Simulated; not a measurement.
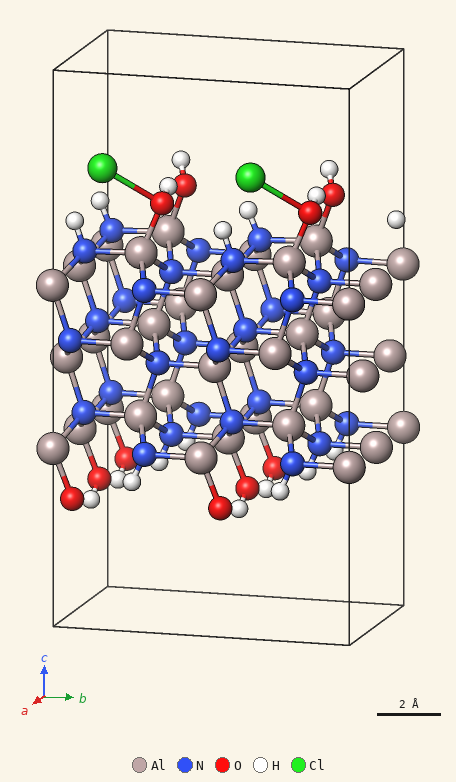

*The structure as given in the input (ball-and-stick view of the 1 × 2 repeat of the cell, with the vacuum cut short, seen slightly off an axis).*

# Single-point calculation, with input and output: Al₁₂H₈N₁₂ClO₄ (part 1 of 2)

Al₁₂H₈N₁₂ClO₄ (slab, 37 atoms in the cell), computed with DFT PBE+D3(BJ), scalar-relativistic, plane waves, PAW, spin-polarised.

The structure derives from an entry of the Crystallography Open Database. It belongs to a series of runs on one base structure; here: the whole at its places in the relaxed adsorbed structure.

### Input
```yaml
crystal:
  lattice:
    - [6.2188310357, 0.0, 0.0]
    - [0.0, 4.978784563, 0.0]
    - [0.0, 0.0, 28.8571700742]
  atoms:
    - { symbol: Al, position: [0.5, 0.9984424903, 0.3590708493] }
    - { symbol: Al, position: [0.0, 0.9984424903, 0.3590708493] }
    - { symbol: "N", position: [0.5, 0.6165575097, 0.3590708493] }
    - { symbol: "N", position: [0.0, 0.6165575097, 0.3590708493] }
    - { symbol: Al, position: [0.75, 0.4984424903, 0.3901761497] }
    - { symbol: Al, position: [0.25, 0.4984424903, 0.3901761497] }
    - { symbol: "N", position: [0.75, 0.1165575097, 0.3901761497] }
    - { symbol: "N", position: [0.25, 0.1165575097, 0.3901761497] }
    - { symbol: Al, position: [0.75, 0.9984424903, 0.4523867504] }
    - { symbol: Al, position: [0.25, 0.9984424903, 0.4523867504] }
    - { symbol: "N", position: [0.75, 0.6165575097, 0.4523867504] }
    - { symbol: "N", position: [0.25, 0.6165575097, 0.4523867504] }
    - { symbol: Al, position: [0.0003068267, 0.4982781504, 0.4841009753] }
    - { symbol: Al, position: [0.4997615188, 0.4974405966, 0.4835095856] }
    - { symbol: "N", position: [0.0001467269, 0.1161038377, 0.4839823298] }
    - { symbol: "N", position: [0.4999071647, 0.1161763025, 0.4837109116] }
    - { symbol: Al, position: [0.0001997678, 0.9948890249, 0.5459312526] }
    - { symbol: Al, position: [0.4991561181, 0.9936834701, 0.5455577591] }
    - { symbol: "N", position: [0.000918652, 0.615858452, 0.5467662403] }
    - { symbol: "N", position: [0.4993267514, 0.6156880069, 0.5452202697] }
    - { symbol: Al, position: [0.252904956, 0.5016610794, 0.5786192972] }
    - { symbol: Al, position: [0.7486283925, 0.501403155, 0.5771571991] }
    - { symbol: "N", position: [0.2499633036, 0.1207816752, 0.5756615073] }
    - { symbol: "N", position: [0.7488018509, 0.1215342629, 0.5749794619] }
    - { symbol: O, position: [0.4856345052, 0.12300393, 0.3021844057] }
    - { symbol: O, position: [-0.014510986, 0.122839994, 0.3021728002] }
    - { symbol: H, position: [0.6190466605, 0.1146258587, 0.2846371388] }
    - { symbol: H, position: [0.1188267768, 0.1144804139, 0.2846018362] }
    - { symbol: H, position: [0.4976516203, 0.5303350423, 0.3265410583] }
    - { symbol: H, position: [-0.0023462814, 0.530658541, 0.3265183936] }
    - { symbol: O, position: [0.2928116742, 0.6278375843, 0.6346265609] }
    - { symbol: O, position: [0.7303238092, 0.6362798236, 0.6342664223], spin: 0.15 }
    - { symbol: H, position: [0.1934780275, 0.5665032549, 0.6587262366] }
    - { symbol: H, position: [0.5811152071, 0.6242791271, 0.6466893978] }
    - { symbol: H, position: [0.2500140741, 0.0410476755, 0.6087561964] }
    - { symbol: H, position: [0.7546096126, 0.0557324466, 0.6089932894] }
    - { symbol: Cl, position: [0.9071482652, 1.2980411061, 0.6789695006], spin: 0.51 }
basis:
  ecutwfc: 420
kpoints:
  mp_grid: { grid: [3, 3, 1] }
hamiltonian:
  xc: pbe
  dispersion: d3bj
scf:
  occupations: { method: gaussian, width: 0.05 }
output:
  forces: true
  eigenvalues: true
  populations: true
  write_density: true
  volumetric_format: npy
magnetization:
  spin_polarized: true
efield:
  axis: 3
  dipole_correction: true
  ramp_width: 0.04
```

Launched with:
```bash
dft run input.yaml --threads 4 --pin off --max-ram 10240MiB --backend cpu --events-out ev --progress --plain --runs-dir out
```

### What the program printed
```
Engine: dft, aarch64-unknown-linux-gnu
Pseudopotentials: kind: paw
Pseudopotential: Al, paw, valence charge 3, recommended cutoff 420 eV (normal), Al.paw
Pseudopotential: N, paw, valence charge 5, recommended cutoff 420 eV (normal), N.paw
Pseudopotential: O, paw, valence charge 6, recommended cutoff 420 eV (normal), O.paw
Pseudopotential: H, paw, valence charge 1, recommended cutoff 420 eV (normal), H.paw
Pseudopotential: Cl, paw, valence charge 7, recommended cutoff 420 eV (normal), Cl.paw
Functional definition: PBE
  parameter kappa = 0.804
  parameter beta = 0.06672455060314922
  exchange = pbe_x(kappa = kappa, mu = beta*pi^2/3)
  correlation = pbe_c(beta = beta)
Crystal: 37 atoms, lattice volume = 893.482 Å³
Basis set: ecut = 420 eV, 17525 PW (Γ), exchange–correlation on 90×72×400 points (8 copies of the dense FFT grid, shifted against one another)
Bands: 105, of which v1, the nominal top of the filled ones, is band 68 counted from 1 (67 counted from 0)
Symmetry: 1 space group operations
k-points: 5 of 9 (time reversal used)
Non-local potential: Al, projectors of the file, l = 0: 2, l = 1: 2, l = 2: 1
Non-local potential: N, projectors of the file, l = 0: 2, l = 1: 2, l = 2: 1
Non-local potential: O, projectors of the file, l = 0: 2, l = 1: 2, l = 2: 1
Non-local potential: H, projectors of the file, l = 0: 2, l = 1: 1
Non-local potential: Cl, projectors of the file, l = 0: 2, l = 1: 2, l = 2: 2
PAW form: soft (Blöchl's): semilocal exchange-correlation on the pseudo side does not see the compensation charge
PAW one-centre angular grid: Al, 110 points (default); XC on 64 Gauss nodes
PAW one-centre angular grid: N, 110 points (default); XC on 64 Gauss nodes
PAW one-centre angular grid: O, 110 points (default); XC on 64 Gauss nodes
PAW one-centre angular grid: H, 110 points (default); XC on 64 Gauss nodes
PAW one-centre angular grid: Cl, 110 points (default); XC on 64 Gauss nodes
Initial density: superposition of atomic densities (neutral atoms: chi_scale 0, normalization atom)
Starting moments: Σ|m| = 0.66 μB on 2 of 37 sites
Initial wavefunctions: pseudopotential atomic-orbital guess
Functional: x = pbe(κ = 0.804, μ = 0.2195149727645171), c = pbe(β = 0.06672455060314922)
SCF iter   1: F=—  HF=-14610.647870 eV  |F-HF|=—  |Δ(HF+E_count)|=         —  Δρ=5.43e-2 (↑5.37e-2 ↓5.43e-2)  dr2=1.18e2  dr2_m=2.11e-1  M=1.000 μB ∫|m|=1.021 μB  β_m=1.00  ethr=3.10e-3  p=-0.000 e·Å  D=-4.86e-7 V/Å  ΔV_dip=0.00 eV  dr2_dipole=1.47e-2  V_vac-E_F(+/−)=8.22/8.22 eV  ⟨swp⟩=8.2  Hψ=5416  notcnv=0  defer=226
efield: sawtooth ramp at fractional position 0.9618 (placed from the atoms, in the widest stretch of the axis that holds none; the zero of the levels goes with the place), width 0.0400; the density the first Hamiltonian is built on has a dipole p = -0.000 e·Å; the dipole correction subtracts the counter field D = -4.86e-7 V/Å, which shifts the + side's vacuum level by +0.00 eV against the − side's; the planar-averaged density in the ramp window peaks in size at 2.5e-6 e/Å³
preconditioner: auto → Resta (q_TF=auto, 1.991 Å⁻¹)  ε∞=1.9  [insulator: Δε(μ)=0.373 eV  Ē_g=15.563 eV  σ=0.050 eV  W_gap=1.00  n_scr=122 (ndim 8)  ℏωp=14.4 eV  f_vac=0.549  D(μ)=0.00/eV (n_scr^D=0)  ε∞_Penn≈1.9  vacuum switching on, ρ_ref=1.8e-2 e/Å³]
spin=Collinear: Resta preconditioning applied to the charge; magnetization (m = ρ↑ − ρ↓) channel mixes plain (no charge-response kernel on spin).
SCF iter   2: F=—  HF=-14579.642261 eV  |F-HF|=—  |Δ(HF+E_count)|=    3.10e1  Δρ=2.05e-2 (↑2.04e-2 ↓2.05e-2)  dr2=1.67e1  dr2_m=5.10e-2  M=1.000 μB ∫|m|=1.058 μB  β_m=0.30  ethr=3.10e-3  p=0.056 e·Å  D=1.13e-2 V/Å  ΔV_dip=-0.32 eV  dr2_dipole=3.73e-3  V_vac-E_F(+/−)=7.47/7.79 eV  ⟨swp⟩=3.3  Hψ=2428  notcnv=0  defer=306  κ⁻¹=1.0e0(r=1)
SCF iter   3: F=—  HF=-14575.668812 eV  |F-HF|=—  |Δ(HF+E_count)|=    3.97e0  Δρ=1.24e-2 (↑1.17e-2 ↓1.24e-2)  dr2=2.43e0  dr2_m=5.90e-2  M=1.000 μB ∫|m|=1.062 μB  β_m=0.30  ethr=3.10e-3  p=-0.015 e·Å  D=-3.13e-3 V/Å  ΔV_dip=0.09 eV  dr2_dipole=6.88e-3  V_vac-E_F(+/−)=7.03/6.94 eV  ⟨swp⟩=2.6  Hψ=1931  notcnv=0  defer=313  κ⁻¹=1.0e-2(r=2)
SCF iter   4: F=—  HF=-14575.338132 eV  |F-HF|=—  |Δ(HF+E_count)|=   3.31e-1  Δρ=3.87e-3 (↑3.87e-3 ↓3.10e-3)  dr2=3.05e-1  dr2_m=1.37e-2  M=1.000 μB ∫|m|=1.064 μB  β_m=0.30  ethr=1.80e-3  p=-0.157 e·Å  D=-3.17e-2 V/Å  ΔV_dip=0.92 eV  dr2_dipole=1.52e-3  V_vac-E_F(+/−)=6.97/6.06 eV  ⟨swp⟩=2.8  Hψ=1314  notcnv=0  defer=315  κ⁻¹=7.2e-4(r=3)
SCF iter   5: F=—  HF=-14575.348280 eV  |F-HF|=—  |Δ(HF+E_count)|=   1.01e-2  Δρ=3.54e-3 (↑1.33e-3 ↓3.54e-3)  dr2=9.89e-2  dr2_m=3.53e-2  M=1.000 μB ∫|m|=1.066 μB  β_m=0.30  ethr=2.26e-4  p=-0.137 e·Å  D=-2.77e-2 V/Å  ΔV_dip=0.80 eV  dr2_dipole=9.66e-4  V_vac-E_F(+/−)=6.78/5.98 eV  ⟨swp⟩=3.2  Hψ=1505  notcnv=0  defer=315  κ⁻¹=4.5e-4(r=4)
SCF iter   6: F=—  HF=-14575.342002 eV  |F-HF|=—  |Δ(HF+E_count)|=   6.28e-3  Δρ=1.32e-3 (↑1.19e-3 ↓1.32e-3)  dr2=5.24e-3  dr2_m=1.07e-2  M=1.000 μB ∫|m|=1.068 μB  β_m=0.30  ethr=7.33e-5  p=-0.159 e·Å  D=-3.21e-2 V/Å  ΔV_dip=0.93 eV  dr2_dipole=5.83e-7  V_vac-E_F(+/−)=6.89/5.96 eV  ⟨swp⟩=2.5  Hψ=1940  notcnv=0  defer=310  κ⁻¹=3.9e-5(r=5)
SCF iter   7: F=—  HF=-14575.348603 eV  |F-HF|=—  |Δ(HF+E_count)|=   6.60e-3  Δρ=1.04e-3 (↑8.71e-4 ↓1.04e-3)  dr2=2.02e-3  dr2_m=6.75e-3  M=1.000 μB ∫|m|=1.069 μB  β_m=1.20  ethr=3.88e-6  p=-0.158 e·Å  D=-3.20e-2 V/Å  ΔV_dip=0.92 eV  dr2_dipole=2.50e-5  V_vac-E_F(+/−)=6.91/5.99 eV  ⟨swp⟩=2.0  Hψ=1415  notcnv=0  defer=310
Mixer restart at iter 7: flushing history
spin-set hold released at iteration 7 (site moments contracting): the magnetisation degrees of freedom join the quasi-Newton model from the next iteration; the mixer history was flushed
SCF iter   8: F=—  HF=-14575.351998 eV  |F-HF|=—  |Δ(HF+E_count)|=   3.40e-3  Δρ=4.26e-4 (↑2.30e-4 ↓4.26e-4)  dr2=3.57e-3  dr2_m=1.74e-4  M=1.000 μB ∫|m|=1.075 μB  β_m=0.35  ethr=1.49e-6  p=-0.161 e·Å  D=-3.25e-2 V/Å  ΔV_dip=0.94 eV  dr2_dipole=6.77e-5  V_vac-E_F(+/−)=6.92/5.98 eV  ⟨swp⟩=2.6  Hψ=1550  notcnv=0  defer=310
density mixer auto → msr1: gapped (density of states about μ 0.14 of a free-electron gas's, 122 screened modes)
SCF iter   9: F=—  HF=-14575.352727 eV  |F-HF|=—  |Δ(HF+E_count)|=   7.29e-4  Δρ=1.94e-4 (↑1.94e-4 ↓1.80e-4)  dr2=5.42e-4  dr2_m=1.98e-5  M=1.000 μB ∫|m|=1.075 μB  β_m=0.40  ethr=1.49e-6  p=-0.167 e·Å  D=-3.37e-2 V/Å  ΔV_dip=0.97 eV  dr2_dipole=1.23e-8  V_vac-E_F(+/−)=6.94/5.97 eV  ⟨swp⟩=2.2  Hψ=1417  notcnv=0  defer=310
SCF iter  10: F=—  HF=-14575.353293 eV  |F-HF|=—  |Δ(HF+E_count)|=   5.66e-4  Δρ=1.07e-4 (↑9.90e-5 ↓1.07e-4)  dr2=2.20e-4  dr2_m=9.78e-6  M=1.000 μB ∫|m|=1.076 μB  β_m=0.57  ethr=4.02e-7  p=-0.167 e·Å  D=-3.38e-2 V/Å  ΔV_dip=0.97 eV  dr2_dipole=1.14e-6  V_vac-E_F(+/−)=6.94/5.96 eV  ⟨swp⟩=2.0  Hψ=1414  notcnv=0  defer=310
SCF iter  11: F=—  HF=-14575.353702 eV  |F-HF|=—  |Δ(HF+E_count)|=   4.08e-4  Δρ=2.62e-5 (↑2.62e-5 ↓1.58e-5)  dr2=7.54e-6  dr2_m=1.52e-6  M=1.000 μB ∫|m|=1.076 μB  β_m=0.59  ethr=1.63e-7  p=-0.168 e·Å  D=-3.39e-2 V/Å  ΔV_dip=0.98 eV  dr2_dipole=9.11e-8  V_vac-E_F(+/−)=6.94/5.96 eV  ⟨swp⟩=2.5  Hψ=1419  notcnv=0  defer=310
SCF iter  12: F=—  HF=-14575.353462 eV  |F-HF|=—  |Δ(HF+E_count)|=   2.39e-4  Δρ=1.07e-5 (↑7.23e-6 ↓1.07e-5)  dr2=1.07e-6  dr2_m=3.89e-7  M=1.000 μB ∫|m|=1.077 μB  β_m=0.71  ethr=5.58e-9  p=-0.168 e·Å  D=-3.40e-2 V/Å  ΔV_dip=0.98 eV  dr2_dipole=2.35e-8  V_vac-E_F(+/−)=6.94/5.96 eV  ⟨swp⟩=2.4  Hψ=1636  notcnv=0  defer=310
SCF iter  13: F=—  HF=-14575.353463 eV  |F-HF|=—  |Δ(HF+E_count)|=   9.39e-7  Δρ=3.98e-6 (↑3.65e-6 ↓3.98e-6)  dr2=3.30e-7  dr2_m=2.36e-8  M=1.000 μB ∫|m|=1.077 μB  β_m=0.62  ethr=7.95e-10  p=-0.168 e·Å  D=-3.40e-2 V/Å  ΔV_dip=0.98 eV  dr2_dipole=6.22e-12  V_vac-E_F(+/−)=6.94/5.96 eV  ⟨swp⟩=2.0  Hψ=1415  notcnv=0  defer=310
iter 14 did not close the SCF: its close was put off for a magnetic moment that had not settled (scf_convergence_deferred on its scf_iter line)
SCF iter  14: F=-14575.353463 eV  HF=-14575.353463 eV  |F-HF|=2.56e-9  |Δ(HF+E_count)|=   4.41e-8  Δρ=9.94e-7 (↑9.94e-7 ↓9.48e-7)  dr2=1.29e-8  dr2_m=4.32e-9  M=1.000 μB ∫|m|=1.077 μB  β_m=0.64  ethr=7.41e-11  p=-0.168 e·Å  D=-3.40e-2 V/Å  ΔV_dip=0.98 eV  dr2_dipole=3.38e-10  V_vac-E_F(+/−)=6.94/5.96 eV  ⟨swp⟩=23.9  Hψ=9340  notcnv=0
SCF iter  15: F=-14575.353463 eV  HF=-14575.353463 eV  |F-HF|=1.22e-10  |Δ(HF+E_count)|=   4.85e-9  Δρ=3.69e-7 (↑3.69e-7 ↓2.99e-7)  dr2=1.44e-9  dr2_m=5.54e-10  M=1.000 μB ∫|m|=1.077 μB  ethr=9.52e-12  p=-0.168 e·Å  D=-3.40e-2 V/Å  ΔV_dip=0.98 eV  dr2_dipole=1.06e-10  V_vac-E_F(+/−)=6.94/5.96 eV  ⟨swp⟩=2.9  Hψ=3206  notcnv=0
SCF 1 converged in 15 iterations: F = -14575.353463 eV  dr2 = 1.44e-9
  greatest PAW one-centre occupation: 0.920 electrons in one spin orbital (limit 2), on the Cl atom at site 36 (counted from 0), in its partial waves of l = 0
```

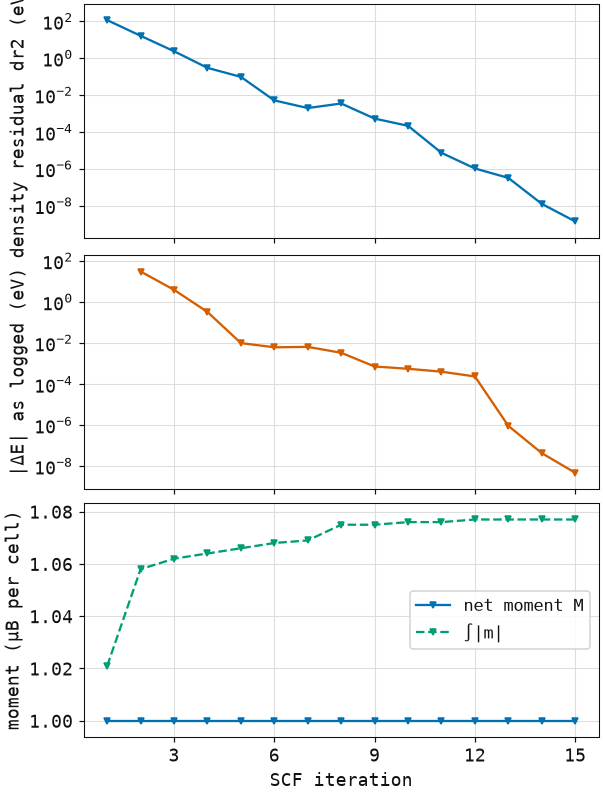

*Convergence of the self-consistent field: density residual dr2, size of the energy change and magnetic moment against the SCF iteration.*

The residual falls almost steadily, with no more than small rises. The net moment stays at 1.0 μB per cell.

```
SCF converged after 15 iterations
Magnetization: 1.0000 μB (68.0000 up, 67.0000 down)
Absolute magnetization: 1.0763 μB (∫|ρ↑−ρ↓|, with the PAW one-centre terms)
Spin contamination: 0.0027 ħ² per cell (⟨S²⟩ above its minimum at these occupations)
Per-site moments (μB) at R_I (Å): [(2.498414926242838e-7, 0.7248008678976401), (1.4262890462288418e-7, 0.7248302638629395), (3.190575634184577e-6, 0.4258327217074728), (1.4806062909214152e-5, 0.4258022971140157), (2.108112733767777e-7, 0.7792480979121706), (2.628355775075287e-5, 0.7792480979121706), (1.1384154575505707e-5, 0.7792480979121706), (3.718546326014407e-5, 0.7792480979121706), (4.633134465223238e-6, 0.7792480979121706), (9.19742127807896e-7, 0.7792480979121706), (4.55345427328451e-5, 0.7792480979121706), (0.0005895601603576528, 0.7792480979121706), (-4.198445147977982e-6, 0.7821781797213434), (0.00032043532843580377, 0.7736813057265742), (3.947148937126762e-5, 0.7783014189982944), (0.00024827328216365943, 0.7779974141562036), (-8.666624252867033e-6, 0.7762741709315555), (-9.54500285997766e-6, 0.7757087193076108), (0.0006978327734020485, 0.7778066309851555), (0.006738652172076417, 0.7736813057265742), (1.2159361839665253e-6, 0.7225665674148959), (-0.00012410354752177022, 0.7355741863278913), (-1.582641041753722e-5, 0.4266242004805433), (0.001736743689942601, 0.42710407623955143), (1.1917908819704268e-6, 0.4013125403711284), (1.6938928711789417e-6, 0.4012951305404289), (3.847660968072198e-8, 0.4013125403711284), (1.094035330043003e-8, 0.4012951305404289), (3.278542562305492e-7, 0.4258327217074728), (2.955084817326061e-6, 0.4258022971140157), (0.0020216178311937218, 0.4038502030291779), (0.1344172322847397, 0.41107244947108873), (4.045908301291765e-5, 0.4038502030291779), (-0.0013537249893527418, 0.41107244947108873), (-8.231303261656288e-7, 0.4266242004805433), (0.00018760172575451952, 0.42710407623955143), (0.4625163950836397, 0.9495077116022803)]
Free energy (F): -14575.353463 eV
Harris-Foulkes:  -14575.353463 eV  (|F-HF|=1.22e-10)
Internal energy: -14575.353463 eV  (E = F + TS)
E sigma→0 (E₀):  -14575.353463 eV
Fermi energy:    -1.528476 eV
Dipole field:    D = -0.033997 V/Å  (p = -0.167865 e·Å, saw-weighted, corrected)
Work function:   Φ+ = 6.9414 eV   Φ− = 5.9604 eV
Levels:          The Fermi level and band energies are counted from a zero that moves with the ramp; work functions are not
--- Per-component energies (eV) ---
  E_band       = -1078.848744
  E_kinetic    = 2886.441324
  E_local      = -98299.171344  (includes V_loc(G=0)·N_el)
  E_nonlocal   = 900.999224
  E_hartree    = 47870.673876
  E_xc         = -1691.771924
  E_vxc        = -1880.587932  (∫ρ·V_xc dr)
  E_paw        = -8440.693949  (= ΣΔE_a)
  E_vpaw       = -427.508793  (= ΣTr[D̂ρ^β])
  E_aug_tail   = 0.001554  (compensation charges beyond the density's cutoff)
  E_efield     = 0.002853  (sawtooth field / dipole correction)
  E_vefield    = -0.368016  (∫n·V_field dr)
  E_ewald      = 42204.181097
  E_disp       = -6.016175  (pairwise vdW)
  E_smearing   = -0.000000  (= −TS)
  E_closure    = -0.000000  (closes the sum)
  Σ components = -14575.353463   (vs F -14575.353463, Δ=0.00e0)
```

The PBE+D3(BJ) single point behind this (37 atoms in its input) took 56 s of wall time on 4 threads of Arm Neoverse V2, with a peak memory of 2.4 GiB. The host was shared, so the time is rough. The program was a development build.
